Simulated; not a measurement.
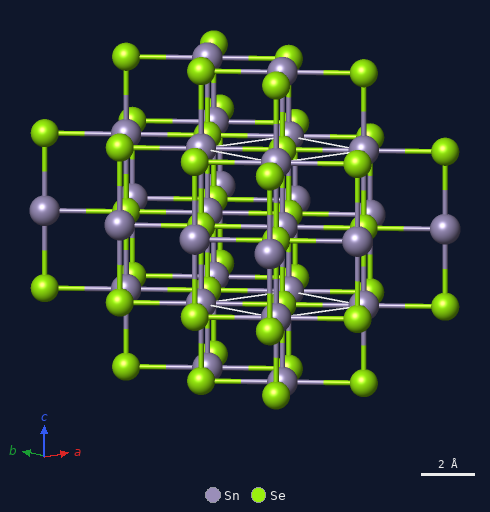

This is the input geometry for a relaxation of a crystal of SnSe (set up in I4/mmm). The picture is a ball-and-stick view of the conventional cell (2 times the calculation's cell), repeated 1 × 2 × 1 with one cell outlined, seen from a free direction. Lengths and directions refer to the drawn axes.

Case: film's bulk on the substrate's plane, third vector and atoms relaxed.

Level of theory: DFT PBE, scalar-relativistic, plane waves, PAW.

The input:
```yaml
crystal:
  lattice:
    - [4.3614332727, 0.0, 0.0]
    - [0.0, 4.3614332727, 0.0]
    - [2.1807166363, 2.1807166363, 2.9681944653]
  atoms:
    - { symbol: Sn, position: [0.0, 0.0, 0.0] }
    - { symbol: Se, position: [0.5, 0.5, 0.0] }
basis:
  ecutwfc: 420
kpoints:
  mp_grid: { grid: [8, 8, 12] }
hamiltonian:
  xc: pbe
scf:
  occupations: { method: gaussian, width: 0.1 }
output:
  forces: true
  stress: true
  eigenvalues: true
relax:
  adjacent_minimum: "off"
  f_tol: 0.01
  max_steps: 50
  cell: { fix: [a, b, gamma], stress_tol: 0.1 }
```

Predict the outcome.

Answer. After 2 accepted moves (3 points after the start) the energy has fallen by 3.5 meV per atom. All forces vanish by symmetry, so only the cell relaxes. The pressure goes from −0.50 to −1.41 GPa. At 1 point the geometry stayed and the basis and grid were re-selected for the new cell (energy shift of 0.1 meV per atom at most each time). No atom moves by more than 0.005 Å relative to the cell. The volume changes by +1.8 %, with a = b unchanged at 4.361 Å, c 5.936 → 6.041 Å (+1.8 %). Some distances before and after: Sn1–Se2 2.968 → 3.021 Å. The space group, which depends on the tolerance, stays I4/mmm (No. 139). The run took about 40 core-seconds on a shared host.

The end point in the same view:

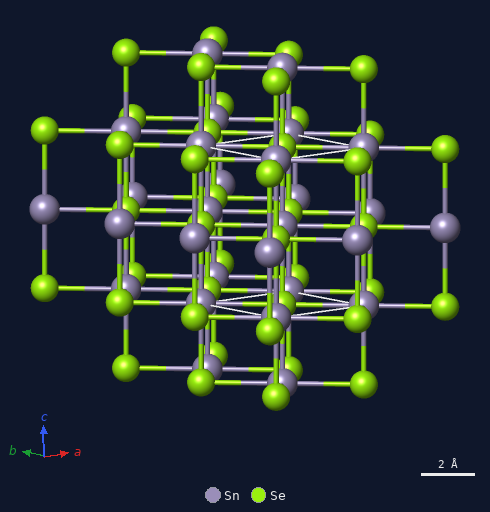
